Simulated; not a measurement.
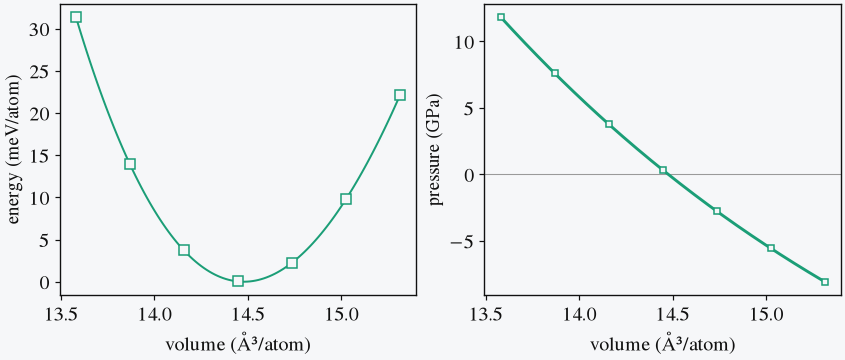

**Figure.** Energy and pressure against volume for SrHfN₂, space group R-3m (No. 166).

A third-order Birch–Murnaghan fit gives V0 = 14.48 Å³/atom, B0 = 162 GPa and B′ = 4.2. The energy is 31.36 meV/atom at volume 13.58 Å³/atom and 22.10 meV/atom at 15.31 Å³/atom; the lowest computed point is at volume 14.45 Å³/atom (0.03 meV/atom), and no other minimum shows. The pressure falls from 11.83 GPa at volume 13.58 Å³/atom to −8.07 GPa at 15.31 Å³/atom, and changes sign near 14.48 Å³/atom.

Computed with an electronic-structure code: plane-wave DFT, no spin polarisation; energies at scaled volumes of the given cell, shape and fractions fixed, counted from the fit's minimum, third-order Birch-Murnaghan fit. Level: PBE.

- k mesh: 9×9×9
- occupations: Fermi–Dirac
- smearing width: 0.05 eV
- potentials: built-in PAW
- wave cutoff: 420 eV
- density cutoff: 1680 eV

Cell as given: a = 6.231 Å, b = 6.231 Å, c = 6.231 Å, α = 31.25°, β = 31.25°, γ = 31.25°; 4 atoms.

Note: the atomic fractions, and in a volume scan the shape, are frozen while scaling, which makes layered, chain and framework solids too stiff.

The PBE equation of state behind this (4 atoms in its input) needed 34 s (wall time) on 2 threads of Intel Xeon at 2.7 GHz. The host was shared, and the program was a development build.
